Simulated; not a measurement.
The calculation's input:

```
crystal:
  lattice:
    - [2.2439220657, 1.2955290104, 3.9481622614]
    - [-2.2439220657, 1.2955290104, 3.9481622614]
    - [0.0, -2.5910580157, 3.9481622631]
  atoms:
    - { symbol: Al, position: [0.0, 0.0, 0.0] }
    - { symbol: Al, position: [0.5, 0.5, 0.5] }
    - { symbol: H, position: [0.8757177281, 0.6242822719, 0.25] }
    - { symbol: H, position: [0.25, 0.8757177281, 0.6242822719] }
    - { symbol: H, position: [0.6242822719, 0.25, 0.8757177281] }
    - { symbol: H, position: [0.1242822719, 0.3757177281, 0.75] }
    - { symbol: H, position: [0.75, 0.1242822719, 0.3757177281] }
    - { symbol: H, position: [0.3757177281, 0.75, 0.1242822719] }
basis:
  ecutwfc: 500
kpoints:
  mp_grid: { grid: [6, 6, 6] }
  band_path:
    path:
      - [[0.0, 0.0, 0.0], [0.5, 0.5, 0.5], [0.76155175, 0.23844825, 0.5]]
      - [[0.5, -0.23844825, 0.23844825], [0.5, 0.0, 0.0], [0.0, 0.0, 0.0], [0.36922413, -0.36922413, 0.0]]
      - [[0.63077587, 0.0, 0.36922413], [0.5, 0.0, 0.5], [0.0, 0.0, 0.0]]
    npoints: 14
hamiltonian:
  xc: r2scan
scf:
  occupations: { method: gaussian, width: 0.02 }
  n_extra_bands: 20
output:
  forces: true
  stress: true
  eigenvalues: true
  populations: true
  dos: { projected: true, de: 0.02, nscf_kmesh: { grid: [9, 9, 9] } }
  bader: true
  write_density: true
  write_potential: true
  elf: true
  volumetric_format: npy
```

Launched as:

```sh
dft run input.yaml --threads 1 --pin off --max-ram 2560MiB --backend cpu --events-out ev --progress --plain --runs-dir out
```

Below, planes, directions and counts refer to the conventional cell (a = 4.49 Å, b = 4.49 Å, c = 11.84 Å, α = 90.00°, β = 90.00°, γ = 120.00°).

Space group R-3c; a structure taken from a database or generated by program, which may or may not match a known phase; computed pressure about −2 GPa in this cell.

These are results of DFT r2SCAN, scalar-relativistic, plane waves, PAW, not measurements.

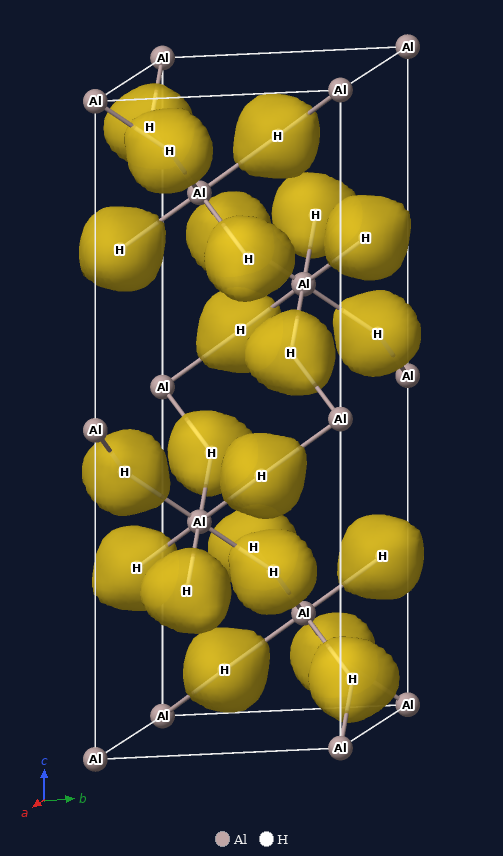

AlH3. Isosurface of the electron localisation function at 0.9 (yellow), seen slightly off an axis. Core shells and regions of very low density are left out. Sticks mark near contacts.

In a PAW calculation such maps are meaningful between the atoms, not at the nuclei.

Where are the electrons localised?

The surface consists of 18 regions around hydrogen nuclei, counted in one cell of 24 atoms. Regions shared between cells count once. Profiles from the grid: Al–H (1.72 Å): the ELF climbs to about 1 towards the hydrogen.

How much charge does the calculation move between the atoms?

Electrons move from Al towards H. Bader charges: Al +2.37 and H −0.79 e.

Time and hardware: the r2SCAN single point behind this (8 atoms in its input) took 78 s (wall time) on one thread of Arm Neoverse V2, with a peak memory of 0.52 GiB. The host was shared with other jobs. The program was a development build.
